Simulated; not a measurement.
Run report: FeO, single-point calculation (part 2 of 2)

Continued. System: FeO (Fm-3m, 4 atoms in the cell). Method: DFT LDA, scalar-relativistic, plane waves, PAW, spin-polarised; cutoff 420 eV, 8×8×8 k-mesh, Gaussian smearing of 0.05 eV, collinear spins. The structure derives from an entry of the Crystallography Open Database. It belongs to a series of runs on one base structure; here: natural orbitals of the symmetric run, filled by rank.

Geometry of the input (Å; fractional positions):
```
0.0000  2.1554  2.1554
2.1554  0.0000  2.1554
4.3108  4.3108  0.0000
Fe 0.0000  0.0000  0.0000
O  0.5000  0.5000  0.2500
Fe 0.0000  -0.0000  0.5000
O  0.5000  0.5000  0.7500
```

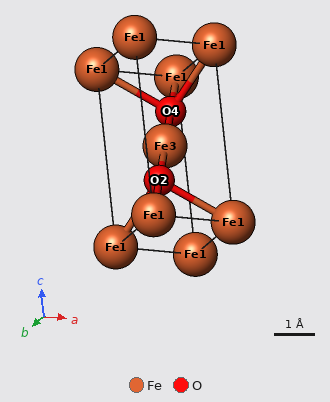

Figure 1. The input geometry (ball-and-stick view of the reduced cell, seen at an oblique angle; atoms are numbered from 1 in the order of the input).

### Output, continued
```
SCF iter   1: F=—  HF=-9943.309586 eV  |F-HF|=—  |Δ(HF+E_count)|=         —  Δρ=8.59e-2 (↑8.59e-2 ↓8.59e-2)  dr2=3.21e0  dr2_m=1.02e0  M=0.000 μB ∫|m|=7.826 μB  β_m=1.00  ethr=3.10e-3  ⟨swp⟩=5.0  Hψ=60085  notcnv=0  defer=156
preconditioner: auto → none  [insulator: Δε(μ)=2.676 eV  Ē_g=17.430 eV  σ=0.050 eV  W_gap=1.00  n_scr=16 (ndim 8)  ℏωp=31.0 eV  f_vac=0.000  D(μ)=0.00/eV (n_scr^D=0)  ε∞_Penn≈4.2]
SCF iter   2: F=—  HF=-9942.539207 eV  |F-HF|=—  |Δ(HF+E_count)|=   7.70e-1  Δρ=3.74e-2 (↑3.74e-2 ↓3.74e-2)  dr2=6.79e-1  dr2_m=1.25e-2  M=0.000 μB ∫|m|=7.840 μB  β_m=1.00  ethr=3.10e-3  ⟨swp⟩=3.0  Hψ=35688  notcnv=0  defer=1338
SCF iter   3: F=—  HF=-9942.593865 eV  |F-HF|=—  |Δ(HF+E_count)|=   5.47e-2  Δρ=1.94e-2 (↑1.94e-2 ↓1.94e-2)  dr2=1.33e-1  dr2_m=3.79e-3  M=0.000 μB ∫|m|=7.845 μB  β_m=1.00  ethr=1.54e-3  ⟨swp⟩=2.4  Hψ=29920  notcnv=0  defer=1186
SCF iter   4: F=—  HF=-9942.687595 eV  |F-HF|=—  |Δ(HF+E_count)|=   9.37e-2  Δρ=7.10e-3 (↑7.10e-3 ↓7.10e-3)  dr2=1.81e-2  dr2_m=2.97e-4  M=0.000 μB ∫|m|=7.849 μB  β_m=1.00  ethr=3.03e-4  ⟨swp⟩=2.3  Hψ=24526  notcnv=0  defer=1168
SCF iter   5: F=—  HF=-9942.744109 eV  |F-HF|=—  |Δ(HF+E_count)|=   5.65e-2  Δρ=7.51e-4 (↑7.51e-4 ↓7.51e-4)  dr2=2.28e-4  dr2_m=3.82e-5  M=0.000 μB ∫|m|=7.851 μB  β_m=0.30  ethr=4.12e-5  ⟨swp⟩=2.3  Hψ=33817  notcnv=0  defer=1170
Mixer restart at iter 5: flushing history
spin-set hold released at iteration 5 (site moments contracting): the magnetisation degrees of freedom join the quasi-Newton model from the next iteration; the mixer history was flushed
SCF iter   6: F=—  HF=-9942.770599 eV  |F-HF|=—  |Δ(HF+E_count)|=   2.65e-2  Δρ=5.40e-4 (↑5.40e-4 ↓5.40e-4)  dr2=1.24e-4  dr2_m=1.61e-5  M=0.000 μB ∫|m|=7.850 μB  β_m=0.65  ethr=5.18e-7  ⟨swp⟩=2.0  Hψ=25576  notcnv=0  defer=1170
SCF iter   7: F=—  HF=-9942.796740 eV  |F-HF|=—  |Δ(HF+E_count)|=   2.61e-2  Δρ=2.12e-4 (↑2.10e-4 ↓2.12e-4)  dr2=1.43e-5  dr2_m=1.05e-5  M=0.000 μB ∫|m|=7.849 μB  β_m=0.68  ethr=2.82e-7  ⟨swp⟩=2.7  Hψ=30526  notcnv=0  defer=1170
SCF iter   8: F=—  HF=-9942.796741 eV  |F-HF|=—  |Δ(HF+E_count)|=   1.58e-6  Δρ=1.28e-4 (↑1.28e-4 ↓1.26e-4)  dr2=5.01e-6  dr2_m=3.57e-6  M=0.000 μB ∫|m|=7.849 μB  β_m=0.66  ethr=3.25e-8  ⟨swp⟩=2.0  Hψ=27780  notcnv=0  defer=1160
SCF iter   9: F=—  HF=-9942.796739 eV  |F-HF|=—  |Δ(HF+E_count)|=   1.87e-6  Δρ=3.41e-5 (↑3.37e-5 ↓3.41e-5)  dr2=3.38e-7  dr2_m=2.91e-7  M=0.000 μB ∫|m|=7.849 μB  β_m=0.72  ethr=1.14e-8  ⟨swp⟩=2.0  Hψ=26906  notcnv=0  defer=1160
SCF iter  10: F=—  HF=-9942.796739 eV  |F-HF|=—  |Δ(HF+E_count)|=   8.71e-8  Δρ=1.83e-5 (↑1.83e-5 ↓1.81e-5)  dr2=3.62e-7  dr2_m=1.52e-8  M=0.000 μB ∫|m|=7.849 μB  β_m=0.52  ethr=7.67e-10  ⟨swp⟩=2.1  Hψ=27190  notcnv=0  defer=1160
SCF iter  11: F=—  HF=-9942.796739 eV  |F-HF|=—  |Δ(HF+E_count)|=   9.64e-8  Δρ=1.74e-6 (↑1.74e-6 ↓1.69e-6)  dr2=1.52e-9  dr2_m=6.40e-10  M=0.000 μB ∫|m|=7.849 μB  β_m=0.52  ethr=7.67e-10  ⟨swp⟩=2.1  Hψ=21795  notcnv=0  defer=1160
Mixer restart at iter 11: flushing history
SCF iter  12: F=—  HF=-9949.009189 eV  |F-HF|=—  |Δ(HF+E_count)|=         —  Δρ=1.01e-1 (↑1.01e-1 ↓1.01e-1)  dr2=4.20e0  dr2_m=1.84e0  M=-0.000 μB ∫|m|=6.757 μB  β_m=0.52  ethr=3.45e-12  ⟨swp⟩=8.6  Hψ=97055  notcnv=0  defer=1260
SCF iter  13: F=—  HF=-9949.492540 eV  |F-HF|=—  |Δ(HF+E_count)|=   4.83e-1  Δρ=6.90e-2 (↑6.90e-2 ↓6.90e-2)  dr2=5.76e0  dr2_m=7.50e-2  M=0.000 μB ∫|m|=7.340 μB  β_m=0.02  ethr=3.45e-12  ⟨swp⟩=8.4  Hψ=96506  notcnv=0  defer=2324
SCF iter  14: F=—  HF=-9949.349995 eV  |F-HF|=—  |Δ(HF+E_count)|=   1.43e-1  Δρ=6.52e-2 (↑6.52e-2 ↓6.52e-2)  dr2=5.12e0  dr2_m=7.30e-2  M=0.000 μB ∫|m|=7.326 μB  β_m=0.04  ethr=3.45e-12  ⟨swp⟩=6.0  Hψ=73897  notcnv=0  defer=2348
SCF iter  15: F=—  HF=-9949.173321 eV  |F-HF|=—  |Δ(HF+E_count)|=   1.77e-1  Δρ=6.05e-2 (↑6.04e-2 ↓6.05e-2)  dr2=4.33e0  dr2_m=7.27e-2  M=0.002 μB ∫|m|=7.309 μB  β_m=0.07  ethr=3.45e-12  ⟨swp⟩=6.8  Hψ=73908  notcnv=0  defer=2374
SCF iter  16: F=—  HF=-9948.750548 eV  |F-HF|=—  |Δ(HF+E_count)|=   4.23e-1  Δρ=4.83e-2 (↑4.83e-2 ↓4.54e-2)  dr2=2.45e0  dr2_m=7.51e-2  M=-0.083 μB ∫|m|=7.257 μB  β_m=0.07  ethr=3.45e-12  ⟨swp⟩=7.5  Hψ=79471  notcnv=0  defer=2374
SCF iter  17: F=—  HF=-9948.337340 eV  |F-HF|=—  |Δ(HF+E_count)|=   4.13e-1  Δρ=2.57e-2 (↑2.57e-2 ↓2.55e-2)  dr2=4.68e-1  dr2_m=7.42e-2  M=-0.012 μB ∫|m|=7.139 μB  β_m=0.23  ethr=3.45e-12  ⟨swp⟩=7.2  Hψ=83562  notcnv=0  defer=2454
SCF iter  18: F=—  HF=-9948.274376 eV  |F-HF|=—  |Δ(HF+E_count)|=   6.30e-2  Δρ=1.05e-2 (↑1.05e-2 ↓9.36e-3)  dr2=2.01e-2  dr2_m=2.59e-2  M=0.017 μB ∫|m|=7.012 μB  β_m=0.40  ethr=3.45e-12  ⟨swp⟩=7.6  Hψ=80347  notcnv=0  defer=2454
SCF iter  19: F=—  HF=-9948.285958 eV  |F-HF|=—  |Δ(HF+E_count)|=   1.16e-2  Δρ=5.47e-3 (↑5.39e-3 ↓5.47e-3)  dr2=3.04e-2  dr2_m=4.98e-3  M=0.075 μB ∫|m|=7.020 μB  β_m=0.42  ethr=3.45e-12  ⟨swp⟩=6.2  Hψ=79841  notcnv=0  defer=2494
SCF iter  20: F=—  HF=-9948.286316 eV  |F-HF|=—  |Δ(HF+E_count)|=   3.59e-4  Δρ=2.83e-3 (↑1.65e-3 ↓2.83e-3)  dr2=5.23e-3  dr2_m=9.20e-4  M=-0.032 μB ∫|m|=7.001 μB  β_m=0.44  ethr=3.45e-12  ⟨swp⟩=6.2  Hψ=65410  notcnv=0  defer=2494
SCF iter  21: F=—  HF=-9948.286341 eV  |F-HF|=—  |Δ(HF+E_count)|=   2.51e-5  Δρ=2.04e-3 (↑2.04e-3 ↓1.76e-3)  dr2=4.22e-3  dr2_m=6.15e-4  M=0.030 μB ∫|m|=7.003 μB  β_m=0.41  ethr=3.45e-12  ⟨swp⟩=5.5  Hψ=55849  notcnv=0  defer=2494
SCF iter  22: F=—  HF=-9948.286280 eV  |F-HF|=—  |Δ(HF+E_count)|=   6.09e-5  Δρ=4.94e-4 (↑4.88e-4 ↓4.94e-4)  dr2=2.03e-4  dr2_m=4.57e-5  M=0.006 μB ∫|m|=7.004 μB  β_m=0.47  ethr=3.45e-12  ⟨swp⟩=4.9  Hψ=50001  notcnv=0  defer=2494
SCF iter  23: F=—  HF=-9948.286288 eV  |F-HF|=—  |Δ(HF+E_count)|=   7.75e-6  Δρ=3.65e-4 (↑2.70e-4 ↓3.65e-4)  dr2=1.00e-4  dr2_m=1.91e-5  M=0.004 μB ∫|m|=7.004 μB  β_m=0.46  ethr=3.45e-12  ⟨swp⟩=4.1  Hψ=45027  notcnv=0  defer=2494
SCF iter  24: F=—  HF=-9948.286289 eV  |F-HF|=—  |Δ(HF+E_count)|=   7.16e-7  Δρ=1.08e-4 (↑7.48e-5 ↓1.08e-4)  dr2=7.68e-6  dr2_m=1.73e-6  M=0.001 μB ∫|m|=7.004 μB  β_m=0.54  ethr=3.45e-12  ⟨swp⟩=4.0  Hψ=41005  notcnv=0  defer=2494
SCF iter  25: F=—  HF=-9948.286289 eV  |F-HF|=—  |Δ(HF+E_count)|=   1.58e-7  Δρ=1.97e-5 (↑1.36e-5 ↓1.97e-5)  dr2=2.67e-7  dr2_m=5.54e-8  M=0.000 μB ∫|m|=7.004 μB  β_m=0.70  ethr=3.45e-12  ⟨swp⟩=3.3  Hψ=37499  notcnv=0  defer=2494
SCF iter  26: F=-9948.286289 eV  HF=-9948.286289 eV  |F-HF|=1.61e-8  |Δ(HF+E_count)|=   1.75e-9  Δρ=4.79e-6 (↑3.48e-6 ↓4.79e-6)  dr2=1.73e-8  dr2_m=2.75e-9  M=0.000 μB ∫|m|=7.004 μB  ethr=3.45e-12  ⟨swp⟩=9.6  Hψ=105359  notcnv=0
WARN: hamiltonian.hubbard: on 2 of 4 specified blocks the occupation matrix of this SCF's result fails the test of the specified filling. At site 0 ↓ (sites count from 0 in the list of atoms of the cell that this SCF solves) the least filled combination of the orbitals specified full has occupation 0.398, and the fullest combination of the orbitals specified empty has occupation 0.398; the filling counts as kept where the first is at least 0.75 and exceeds the second by more than 0.25. The same holds at site 2 ↑. The state of this SCF's result may not hold the specified filling, though these bounds can also misjudge a state that does. This warning does not say which state is lower in energy, or whether the specified filling is a self-consistent state at all; see hamiltonian.hubbard.sites[].starting_ns, Limitations, and scf.initial_density.shell_occupations in the input reference
SCF 1 converged in 26 iterations: F = -9948.286289 eV  dr2 = 1.73e-8
  greatest PAW one-centre occupation: 1.006 electrons in one spin orbital (limit 2), on the Fe atom at site 0 (counted from 0), in its partial waves of l = 1
SCF converged after 26 iterations
Magnetization: 0.0001 μB (22.0000 up, 22.0000 down)
Absolute magnetization: 7.0043 μB (∫|ρ↑−ρ↓|, with the PAW one-centre terms)
Spin contamination: 3.5993 ħ² per cell (⟨S²⟩ above its minimum at these occupations)
Per-site moments (μB) at R_I (Å): [(3.2330142239959, 0.889102566), (-3.4127235373477546e-7, 0.889102566), (-3.2329702952893213, 0.889102566), (-3.4127235358428645e-7, 0.889102566)]
Free energy (F): -9948.286289 eV
Harris-Foulkes:  -9948.286289 eV  (|F-HF|=1.61e-8)
Internal energy: -9948.279200 eV  (E = F + TS)
E sigma→0 (E₀):  -9948.282745 eV
Entropy (-TS):   -0.007089 eV (-1.772 meV/atom)
Fermi energy:    14.176991 eV
--- Per-component energies (eV) ---
  E_band       = -538.983007
  E_kinetic    = 1029.244143
  E_local      = -5206.676449  (includes V_loc(G=0)·N_el)
  E_nonlocal   = 568.171768
  E_hartree    = 2115.774001
  E_xc         = -371.188465
  E_vxc        = -479.107625  (∫ρ·V_xc dr)
  E_paw        = -2913.695043  (= ΣΔE_a)
  E_vpaw       = -682.172900  (= ΣTr[D̂ρ^β])
  E_aug_tail   = 0.006771  (compensation charges beyond the density's cutoff)
  E_ewald      = -5170.912840
  E_core_change = 0.996914  (= ΣΔE_core)
  E_smearing   = -0.007089  (= −TS)
  E_closure    = -0.000000  (closes the sum)
  Σ components = -9948.286289   (vs F -9948.286289, Δ=0.00e0)
--- Specified on-site occupations, and those of the state reported ---
  electrons in the specified blocks: 11.8000 specified, 12.8667 found
  site 0 (l=d) ↓: largest change of an orbital's occupation 0.5721; electrons 1.0500 specified, 1.5060 found; spectral distance 0.7887
  site 2 (l=d) ↑: largest change of an orbital's occupation 0.5721; electrons 1.0500 specified, 1.5060 found; spectral distance 0.7887
  site 0 (l=d) ↑: largest change of an orbital's occupation 0.0237; electrons 4.8500 specified, 4.9273 found; spectral distance 0.0412
  site 2 (l=d) ↓: largest change of an orbital's occupation 0.0237; electrons 4.8500 specified, 4.9273 found; spectral distance 0.0412
--- Forces (eV/Å), atoms counted from 1 ---
  atom   1  Fe     0.00000000     0.00000000     0.00000000
  atom   2  O     -0.00004282    -0.00004181     0.00004446
  atom   3  Fe     0.00000000     0.00000000     0.00000000
  atom   4  O      0.00004282     0.00004181    -0.00004446
  max |Σ_I F_I| component: 0.00e0 eV/Å
--- Stress (GPa, compression-positive) ---
      -17.935653       3.453626      -3.453654
        3.453624     -17.935653      -3.453636
       -3.453658      -3.453643     -17.935640
  P = ⅓ Tr σ = -17.9356 GPa (-179.356 kbar)
--- Band table (eV; the first three rows and the last of 520) ---
  k-point 0 ↑: bands = ["-74.5500", "-70.7886", "-40.9884", "-40.9884", "-40.9579", "-37.3354", "-37.3354", "-37.3148", "-6.1884", "-4.9477", "5.6385", "8.0743", "8.0743", "10.4522", "10.4527", "10.4527", "11.0173", "11.0173", "11.1725", "12.0804", "12.0804", "14.0924", "14.0924", "14.2724", "14.5802", "15.9728", "15.9728", "18.3990", "22.9485", "26.9083", "26.9083", "29.3674"]
  k-point 1 ↑: bands = ["-74.5500", "-70.7886", "-40.9884", "-40.9884", "-40.9578", "-37.3354", "-37.3354", "-37.3149", "-6.1475", "-5.0031", "5.7724", "8.1188", "8.1188", "10.0734", "10.2709", "10.2709", "11.0319", "11.0319", "11.2626", "12.2552", "12.2552", "14.0783", "14.0783", "14.2288", "14.8583", "15.9178", "15.9178", "18.3824", "23.0371", "27.0727", "27.0727", "28.8022"]
  k-point 2 ↑: bands = ["-74.5500", "-70.7886", "-40.9884", "-40.9884", "-40.9578", "-37.3354", "-37.3354", "-37.3150", "-6.0288", "-5.1563", "6.1585", "8.2452", "8.2452", "9.2993", "9.8996", "9.8996", "11.0575", "11.0575", "11.3415", "12.6124", "12.6124", "14.0437", "14.0438", "14.1116", "15.5455", "15.7761", "15.7761", "18.2458", "23.3700", "27.5466", "27.5466", "27.6261"]
  k-point 259 ↓: bands = ["-74.5462", "-70.7840", "-41.0307", "-40.9990", "-40.9514", "-37.3880", "-37.3482", "-37.3068", "-4.9723", "-4.9598", "6.5183", "6.7553", "7.7276", "8.1989", "8.3140", "8.9202", "10.8567", "11.5904", "11.8824", "12.8319", "12.9738", "13.4209", "14.7587", "14.8651", "15.6726", "15.6799", "20.3963", "20.7016", "22.6792", "23.0862", "24.5084", "24.5978"]
Occupation matrices written to [file]
--- Löwdin populations: 4 sites ---
  site symbol       q [e]    m [muB]
     0     Fe     14.9549     3.3801
     1      O      6.9238    -0.0000
     2     Fe     14.9550    -3.3801
     3      O      6.9238    -0.0000
  spilling = 0.005511 (of n_electrons = 44.000000)
--- Occupation matrices: 2 shells (run DFT+U table (all-electron-ortho-atomic); ε = 2.00e-2, provisional) ---
  Fe0 d_3D: site group Oh (m-3m); on the run's cell D3d (-3m)
  Fe0 d_3D up     Tr n = 4.9273  λ = 0.973 0.973 0.993 0.994 0.994  [2× z2 0.49 (Eg 0.98) Eg(0.98)/Eg(1.00) | 3× xy 0.33 (T2g 0.98) T2g(0.98)/Eg(0.67)]
  Fe0 d_3D dn     Tr n = 1.5060  λ = 0.194 0.194 0.323 0.398 0.398  [2× x2-y2 0.49 (Eg 0.97) Eg(0.97)/Eg(1.00) | xy 0.33 (T2g 1.00) T2g(1.00)/A1g(1.00) | 2× xz 0.32 (T2g 0.97) T2g(0.97)/Eg(1.00)]
  specified occupation → Fe0 d_3D up: matrix, ‖Δ‖_F = 0.0412, Tr Δ = -0.0773, displaced = 0.0387, d_λ = 0.0412; orbital distance = 0.0000
  specified occupation → Fe0 d_3D dn: matrix, ‖Δ‖_F = 0.7888, Tr Δ = -0.4560, displaced = 0.8001, d_λ = 0.7887; orbital distance = 0.7073
  Fe2 d_3D: site group Oh (m-3m); on the run's cell D3d (-3m)
  Fe2 d_3D up     Tr n = 1.5060  λ = 0.194 0.194 0.323 0.398 0.398  [2× x2-y2 0.49 (Eg 0.97) Eg(0.97)/Eg(1.00) | xy 0.33 (T2g 1.00) T2g(1.00)/A1g(1.00) | 2× xz 0.32 (T2g 0.97) T2g(0.97)/Eg(1.00)]
  Fe2 d_3D dn     Tr n = 4.9273  λ = 0.973 0.973 0.993 0.994 0.994  [2× z2 0.49 (Eg 0.98) Eg(0.98)/Eg(1.00) | 3× xy 0.33 (T2g 0.98) T2g(0.98)/Eg(0.67)]
  specified occupation → Fe2 d_3D up: matrix, ‖Δ‖_F = 0.7888, Tr Δ = -0.4561, displaced = 0.8001, d_λ = 0.7887; orbital distance = 0.7073
  specified occupation → Fe2 d_3D dn: matrix, ‖Δ‖_F = 0.0412, Tr Δ = -0.0773, displaced = 0.0387, d_λ = 0.0412; orbital distance = 0.0000
  Tr n, λ and their labels are of the run-group-symmetrised matrices; stabiliser: 24 of 48 elements of G0×{1,Θ} (closed), max defect 3.0e-5 at τ = 4.2e-3
```

### Results in brief

| quantity | value |
| --- | --- |
| outcome | converged |
| space group (tolerance 0.01 Å) | Fm-3m (225) |
| electrons treated | 44 |
| free energy | −9948.2863 eV |
| Fermi energy | 14.177 eV |
| gap on the k-point mesh | none (metallic) |
| net moment of the cell | 0.00 μB |
| integrated absolute moment | 7.00 μB |
| pressure | −17.94 GPa |
| largest force (length of the vector) | under 0.001 eV/Å |
| hardware | 2 threads of Arm Neoverse V2, 24 GiB of memory available, shared host |
| wall time | 66 s (CPU time 2.2 min) |
| peak memory | 0.87 GiB |

### Remarks

The program warns: the typed occupations were not kept; the occupation matrices lower the symmetry. The cell is under a tension of 17.9 GPa at this level, so it is not at its volume of zero pressure.
